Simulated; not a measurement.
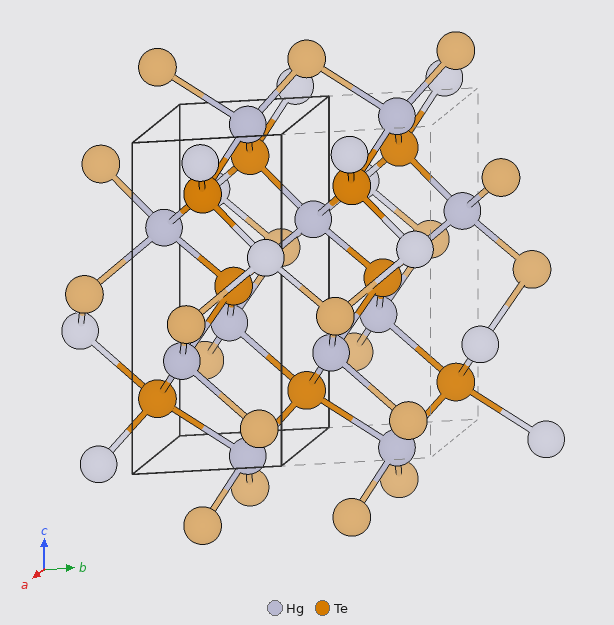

The structure above is drawn in ball-and-stick style and viewed slightly off an axis. The structure is repeated 1×2×1 times; solid lines mark one conventional unit cell. Bonds that leave the box are completed with the atoms at their other ends, in fainter colours.

HgTe, space group P3_221 (No. 154), a = 4.56 Å, b = 4.56 Å, c = 10.29 Å, α = 90.00°, β = 90.00°, γ = 120.00°.

The numbers come from DFT, PBE0, plane waves, PAW, using an energy cutoff of 420 eV, k-point mesh 6×6×2, no spin polarisation.

What does the calculation say: metal or gapped?

A semiconductor at this level, with a gap of 1.58 eV, indirect; the smallest direct gap is 1.80 eV.

How far is the cell from zero pressure?

The computed pressure is 0.8 GPa (compressed: it would expand).

It goes back to a structure listed in the Materials Project. Earlier steps of the study may have refined or changed the cell and positions. A calculation with the program used it as input.

The PBE0 single point behind this (6 atoms in its input) needed 63 s of wall time on one NVIDIA H100 GPU, with 2 threads of AMD EPYC 7R13 (Zen 3). The host was shared with other jobs. The program was a development build.
